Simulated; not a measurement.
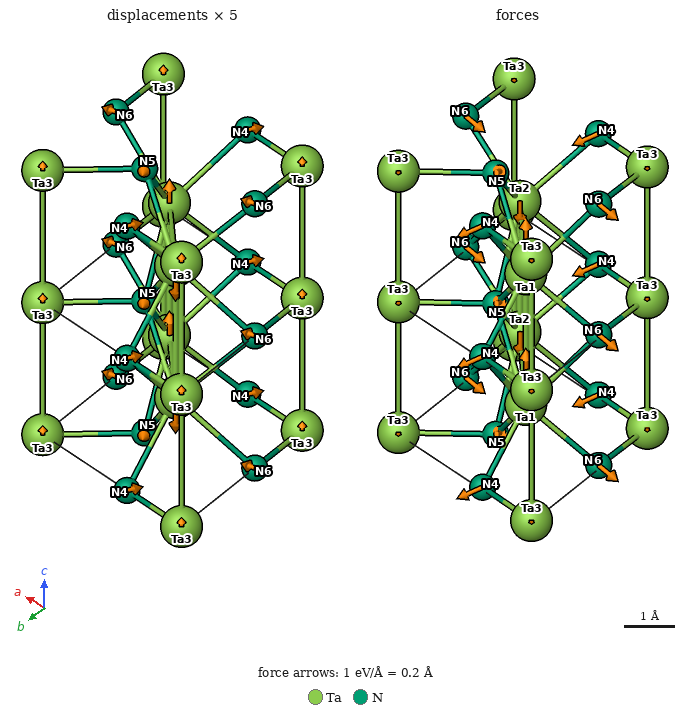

Left: crystalline TaN (set up in P-62m) in its unrelaxed database cell, with orange arrows for the displacements applied to it (without the part that the change of the cell carries along). Right: the displaced structure with the computed forces. Besides, the cell is strained by −1.1 % along c and −4.1 % across it (volume −9.1 %). The picture is a ball-and-stick view of the cell of the calculation, repeated 1 × 1 × 2 with one cell outlined, seen from a free direction.

These are results of an electronic-structure code, DFT PBEsol, scalar-relativistic, plane waves, PAW, not measurements. (plane-wave cutoff 420 eV; occupations gaussian; smearing width 0.1 eV; no spin polarisation) The k-mesh is chosen for each cell (9×9×12, 9×9×10).

### Where do the forces point?

Atoms are displaced by up to 0.16 Å (root mean square over those that move 0.10 Å) relative to the cell: N4 0.08 Å along [−2 −3 0], Ta1 0.16 Å along −c. No relaxation follows. It costs 262 meV per atom. (The two runs use different k-meshes.) Pressure: −3.8 GPa before, 40.8 GPa after. The principal stresses (compression positive) are 27.7 GPa along c and 47.3 GPa across it. The largest force is 6.3 eV/Å, on Ta1, along +c. The forces mostly point back along the displacements (cosine −0.97). It is metallic before and after. Some distances before and after: N–Ta 2.163 → 1.944 to 2.231 Å, Ta–Ta 3.000 → 2.889 Å, N–Ta 2.041 → 1.948 Å, Ta–Ta 2.911 → 2.878 Å. The space group (tolerance 0.01 Å) goes from P-62m (No. 189) to P3 (No. 143).

Time and hardware: of two timed runs behind this (PBEsol single point; inputs of 6 atoms), the shorter took 19 s of wall time and the longer 25 s, on one thread (processor not recorded). The program was a development build.
